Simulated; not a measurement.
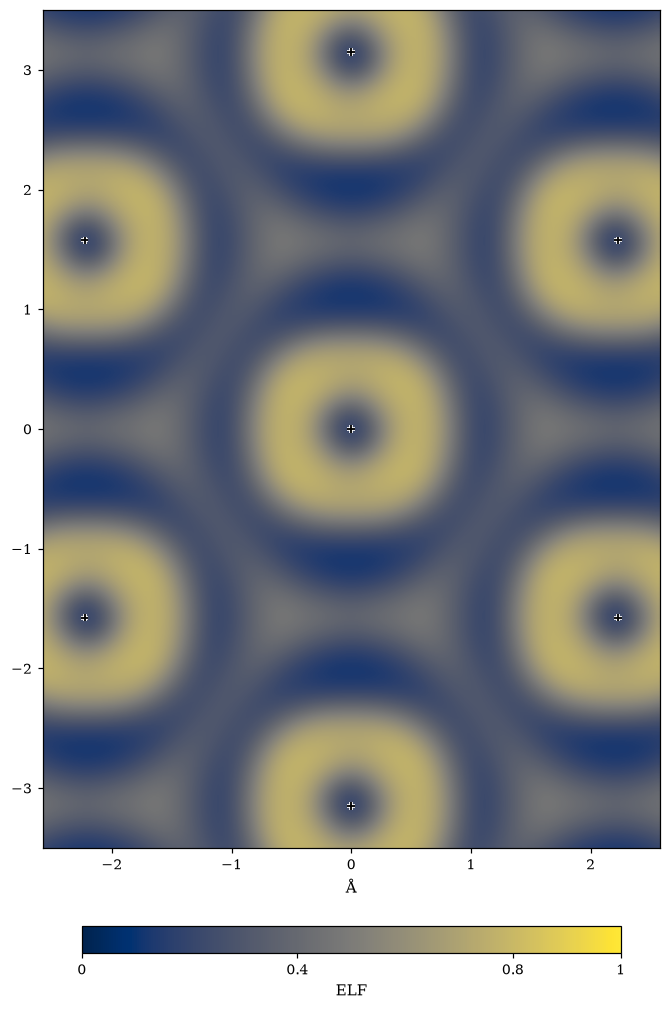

The electron localisation function on a plane through atoms (crosses mark nuclei in the plane).

Computed with DFT r2SCAN, scalar-relativistic, plane waves, PAW.

Candidates:
A. Mo, a = 4.46 Å, b = 4.46 Å, c = 4.46 Å, α = 60.00°, β = 60.00°, γ = 60.00°. Space group Im-3m; a cell that goes back to a database of computed crystals (as listed there, or changed since), not necessarily the ambient phase; computed without spin polarisation.
B. NbP₂, a = 7.04 Å, b = 7.04 Å, c = 7.04 Å, α = 90.00°, β = 90.00°, γ = 90.00°. Space group Fd-3m; started from the cubic Laves (C15)_227 prototype, which need not be the ambient phase.
C. Al₃GaN₄, a = 4.40 Å, b = 4.40 Å, c = 4.40 Å, α = 90.00°, β = 90.00°, γ = 90.00°. Space group P-43m; a cell that goes back to a database of computed crystals (as listed there, or changed since), not necessarily the ambient phase.

Which system is this?

Candidate A: Mo on the (011̄) plane of the calculation cell, which holds Mo. Mo–Mo (2.73 Å): the ELF is about 0.30 at the midpoint; no localised pair shows between them.

Cost: 3 timed runs behind this (r2SCAN cell relaxation; inputs of 4 to 8 atoms) took 42 to 57 s of wall time each, on 1 to 2 threads of Arm Neoverse V2 or Intel Xeon Platinum 8259CL (Skylake/Cascade Lake). The hosts were shared with other jobs. The program was a development build.
